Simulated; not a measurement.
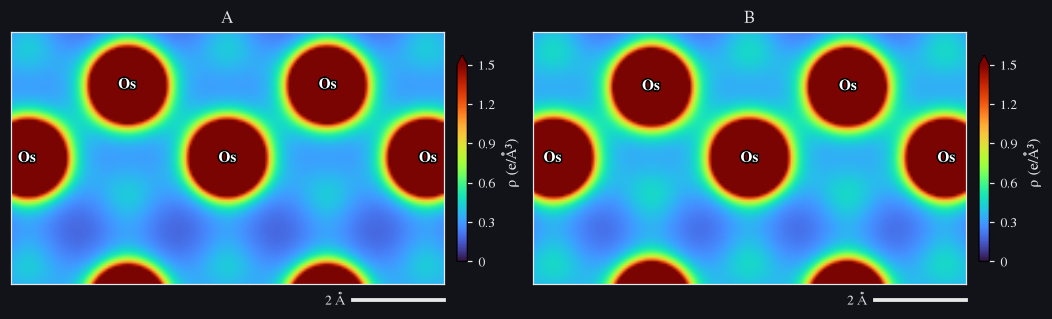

Os. The valence charge density (pseudo) of two cells that differ in size, on the (110) plane of each (indices in the axes of the calculation cell), at one length scale and on one colour scale; one has 13.8 and the other 14.7 Å³ an atom.

The calculation used an electronic-structure code, DFT PBE, scalar-relativistic, plane waves, PAW.

In a PAW calculation such maps are meaningful between the atoms, not at the nuclei.

Which is the denser cell? Describe the effect of the change.

Panel B is the smaller cell, by 6 % in volume. From the larger cell to the smaller, the shortest Os–Os contact goes from 2.72 to 2.67 Å, and the density at its midpoint from 0.47 to 0.51 e/Å³; the pressure goes from −11 to 13 GPa.

Cost: of two timed runs behind this (PBE fixed-volume relaxation), the shorter took 17 s of wall time and the longer 20 s, on one thread of Intel Xeon Platinum 8488C (Sapphire Rapids). Shared hosts; development build.
